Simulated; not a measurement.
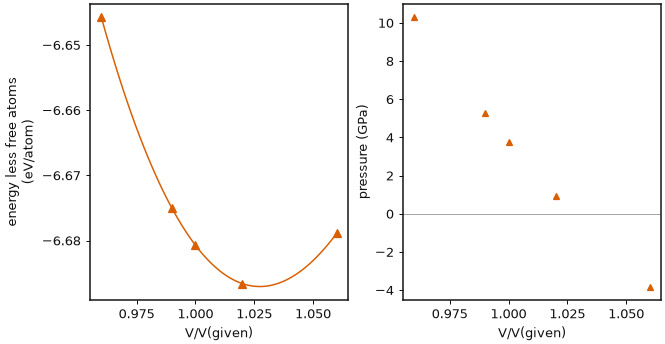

Calculation: periodic Kohn-Sham DFT of a crystal at fixed atoms, scaled to the stated factor times the given cell; pressure positive in compression, energy less spherical unpolarised free atoms. Level: PBE.

method all-electron LAPW; relativity scalar; k mesh 11×11×3; occupations Fermi–Dirac; smearing width 0.08 eV; basis error target 0.5 (meV/atom); nucleus Gaussian.

Cell as given: a = 3.290 Å, b = 3.290 Å, c = 12.970 Å, α = 90.00°, β = 90.00°, γ = 120.00°; 6 atoms.

Figure. Energy less free atoms and pressure against V/V(given) for WSe₂, space group P6_3/mmc (No. 194).

V(given) is 20.26 Å³/atom.

A third-order Birch–Murnaghan fit gives V0 = 20.82 Å³/atom, B0 = 131 GPa and B′ = 4.3. The energy less free atoms is −6.6457 eV/atom at V/V(given) 0.96 and −6.6789 eV/atom at 1.06; the lowest computed point is at V/V(given) 1.02 (−6.6866 eV/atom). The pressure falls from 10.3 GPa at V/V(given) 0.96 to −3.8 GPa at 1.06, and changes sign near 1.03.

Limits of the calculation: no spin-orbit coupling on heavy atoms; the atomic fractions, and in a volume scan the shape, are frozen while scaling, which makes layered, chain and framework solids too stiff.

Cost: 5 timed runs behind this (inputs of 6 atoms) needed 90 s to 2.5 min of wall time each (median 2.3 min), on 2 threads of Arm Neoverse V1 or Intel Xeon 6975P-C (Granite Rapids). Launch command: `dft run input.yaml --threads 2 --pin off --max-ram 6144MiB --backend cpu --events-out ev --progress --plain --runs-dir out`. The hosts were shared, and the program was a development build.
